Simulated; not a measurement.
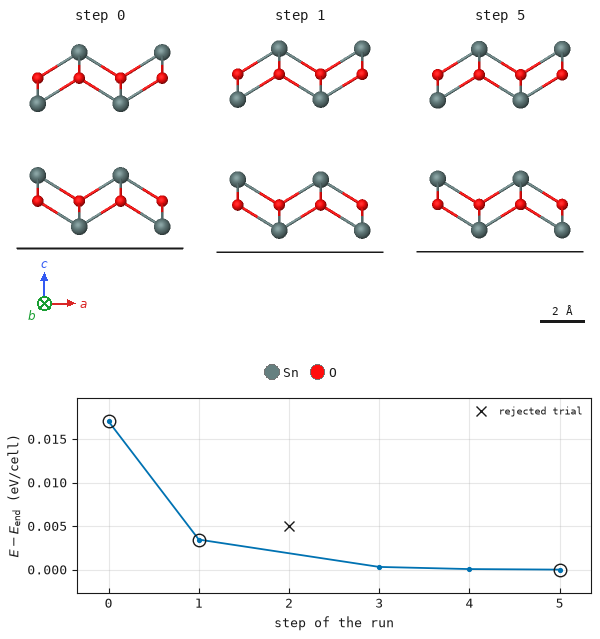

Frames of a constrained relaxation of a slab of composition SnO, marked on the history of the run. Style: ball-and-stick. Shown: the 2 × 2 repeat of the cell, outlined in the plane, without the vacuum, along the b axis.

Case: bilayer, upper layer shifted by (0.5, 0).

Theory: DFT PBE+D3(BJ), scalar-relativistic, plane waves, PAW. (plane-wave cutoff 420 eV; k-point mesh 6 × 6 × 1; occupations gaussian; smearing width 0.02 eV; no spin polarisation; atoms relaxed in a fixed cell; force threshold 0.01 eV/Å; at most 50 steps)

Question: Describe the path.

Answer: After 4 accepted moves (5 points after the start) the energy has fallen by 17.0 meV per cell of the calculation. Largest force component: 0.18 eV/Å at the start, 0.0014 eV/Å at the end. The line search rejected the trial step at point 2 of the run, counted from 0. The largest moves relative to the structure's centre, 0.16 Å, are those of Sn atoms. Largest moves by element: Sn 0.16 Å, O 0.16 Å. The lattice vectors keep their values. Cost: 94 s on 2 threads of Intel(R) Xeon(R) 6975P-C (Granite Rapids), with other jobs on the host, peak memory 1.3 GiB. From step 0 to 1: Sn atoms move most (0.19 Å), energy −13.6 meV per cell of the calculation. From step 1 to 5: Sn atoms move most (0.04 Å), energy −3.5 meV per cell of the calculation.
